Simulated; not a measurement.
```
CELL_PARAMETERS angstrom
4.19495 0.00000 0.00000
0.00000 4.19495 0.00000
0.00000 0.00000 10.11207
ATOMIC_POSITIONS crystal
Eu 0.50000 0.00000 0.75030
Eu 0.00000 0.50000 0.24970
Ir 0.50000 0.50000 0.00000
Pd 0.00000 0.00000 0.50000
Pd 0.00000 0.00000 0.00000
Pd 0.50000 0.50000 0.50000
Si 0.00000 0.50000 0.87427
Si 0.50000 0.00000 0.36982
Si 0.50000 0.00000 0.12573
Si 0.00000 0.50000 0.63018
```

Space group P-4m2; a cell that goes back to a database of computed crystals (as listed there, or changed since), not necessarily the ambient phase; no Hubbard U on the f states and no spin–orbit coupling; spin-polarised.

All numbers below come from DFT PBE, scalar-relativistic, plane waves, PAW.

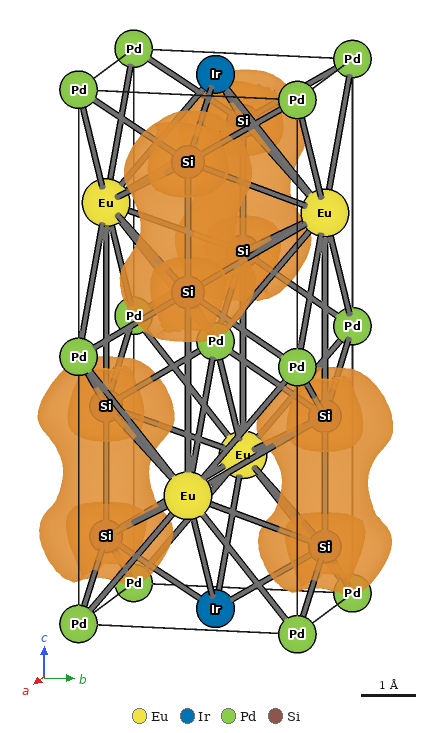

Eu$_{2}$Si$_{4}$IrPd$_{3}$. Isosurface of the ELF at 0.6 (orange), seen slightly off an axis. Core shells and regions of very low density are left out. Sticks mark near contacts.

In a PAW calculation such maps are meaningful between the atoms, not at the nuclei.

> Identify the bonds, lone pairs and shells in this picture.

At this value the surface marks out two regions between bonded Si–Si atoms, counted in one cell of 10 atoms. Regions shared between cells count once.

Values along some short contacts:
Si–Pd (2.45 Å): the ELF peaks at about 0.65 in the valence shell of Si, 0.9 Å from its nucleus, and drops to about 0.30 between the two atoms. Si–Ir (2.45 Å): the ELF peaks at about 0.70 in the valence shell of Si, 0.9 Å from its nucleus, and is about 0.50 at the midpoint.

> How are the moments arranged in this solution?

Parallel moments (a ferromagnetic arrangement) in this solution; site moments Eu: +6.6 μB (×2) in one cell of 10 atoms.

> Does the calculation give a band gap?

It is metallic or semimetallic at this level of theory: no gap opens.

The PBE cell relaxation behind this (10 atoms in its input) needed 3.5 min (wall time) on 8 threads of Intel Xeon Platinum 8259CL (Skylake/Cascade Lake), with a peak memory of 1.6 GiB. Launch command: `dft run input.yaml --threads 8 --pin off --max-ram 14336MiB --backend cpu --events-out ev --progress --plain --runs-dir out`. The host was shared with other jobs. The program was a development build.
